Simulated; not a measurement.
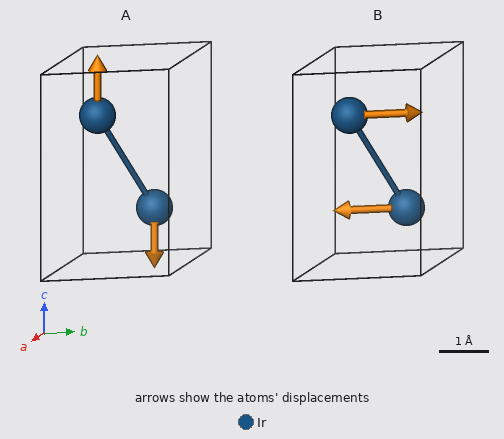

Modes of a crystal of Ir relaxed at 3 GPa, space group P6₃/mmc (No. 194), at the zone centre (one member of each degenerate set). The orange arrows are the displacements of the atoms (eigenvector over the root of the mass), of arbitrary overall length and sign. Style: ball-and-stick. Shown: the cell of the calculation, slightly off an axis.

Level of theory: DFT PBEsol, scalar-relativistic, plane waves, PAW.

The frequencies depend somewhat on the k-mesh and the smearing.

Give the symmetry species and the selection rules of each.

Answer. A is B₁g, silent by symmetry (neither infrared- nor Raman-active) (205 cm⁻¹). B is E₂g, Raman-active by symmetry (123 cm⁻¹). The crystal has a centre of inversion, so no mode is both. In a metal the free carriers screen the infrared response.

Timing: the PBEsol phonon run behind this took 62 s (wall time) on one thread of Intel Xeon Platinum 8488C (Sapphire Rapids), with a peak memory of 1.2 GiB. The host was shared, so the time is rough. The program was a development build.
